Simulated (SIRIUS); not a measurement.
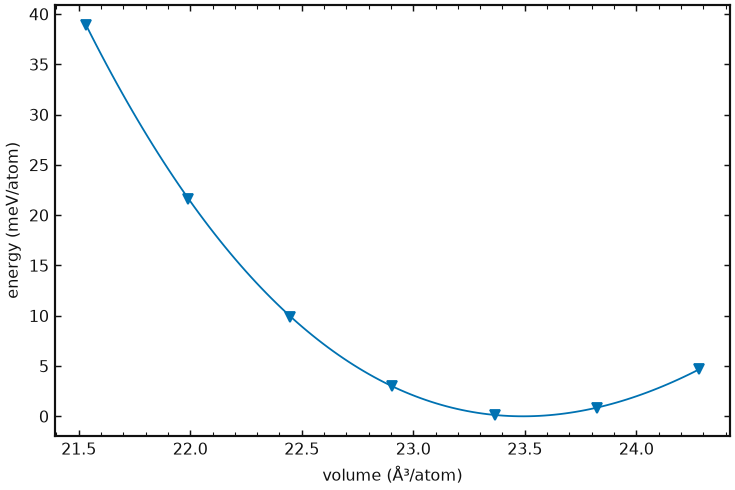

Plotted: energy against volume.

Calculation (SIRIUS 7.12.0): plane-wave DFT, no spin polarisation; energies at scaled volumes of the given cell, shape and fractions fixed, counted from the fit's minimum, third-order Birch-Murnaghan fit. Level: PBEsol.

### For which of these solids was it computed?
A. In₂Au, Fm-3m (No. 225)
B. TiS₂, P-3m1 (No. 164)
C. MgBr₂, P-3m1 (No. 164)

A, In₂Au: energy from 0.15 meV/atom to 38.96 meV/atom, V0 23.49 Å³/atom, B0 61.3 GPa. The others give: TiS₂, energy from 0.09 meV/atom to 51.04 meV/atom, V0 18.45 Å³/atom, B0 104 GPa; MgBr₂, energy from 0.04 meV/atom to 20.60 meV/atom, V0 25.62 Å³/atom, B0 41 GPa.

For In₂Au, limits of the calculation: spin-orbit coupling left out, heavy elements.

For MgBr₂, limits of the calculation: the atomic fractions, and in a volume scan the shape, are frozen while scaling, which makes layered, chain and framework solids too stiff.

For TiS₂, limits of the calculation: the atomic fractions, and in a volume scan the shape, are frozen while scaling, which makes layered, chain and framework solids too stiff.

Timing: 3 timed runs behind this (PBEsol equation of state; inputs of 3 atoms) took 2.8 to 5.8 min of wall time each, on 4 threads of various AMD EPYC and Intel Xeon processors. The hosts were shared, so the times are rough.
